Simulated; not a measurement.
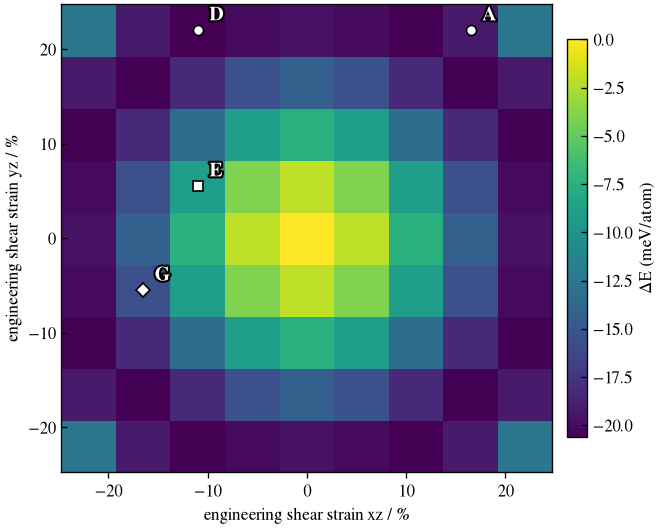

AgCl (Pm-3m, No. 221; 2 atoms in the cell). The energy is mapped over two homogeneous strains (x, y and z along the cube axes). The first coordinate is: engineering shear strain xz; the second: engineering shear strain yz. Nothing is relaxed (symmetry fixes all fractional coordinates). The scan uses a 9 × 9 grid; 15 points were computed and 66 follow by symmetry. Points are written as (first, second). All energies are given in meV/atom relative to the relaxed crystal. 69 points of the grid have a gap on the k-mesh. Theory: DFT PBEsol, scalar-relativistic, plane waves, PAW. Settings: cutoff 420 eV, k-mesh 10×10×10, gaussian smearing 0.05 eV, no spin polarisation.

In the figure: one coloured cell a grid point, lettered points.

**Is D the lowest point of the computed grid?**

Yes. D, at (−11.0 %, 22.0 %), has the lowest energy of the grid.

**What kind of point is each of E, G: minimum, saddle, maximum or slope?**

E: on a slope; G: on a slope. (In these two coordinates alone; a stationary point may lie a little off the grid point.)

Run time: the run behind this (2 atoms in its input) needed 2.6 min of wall time on one thread of Arm Neoverse V1. Launch command: `dft run input.yaml --threads 1 --pin off --max-ram 2048MiB --backend cpu --events-out ev --progress --plain --runs-dir out`. The host was shared with other jobs. The program was a development build.
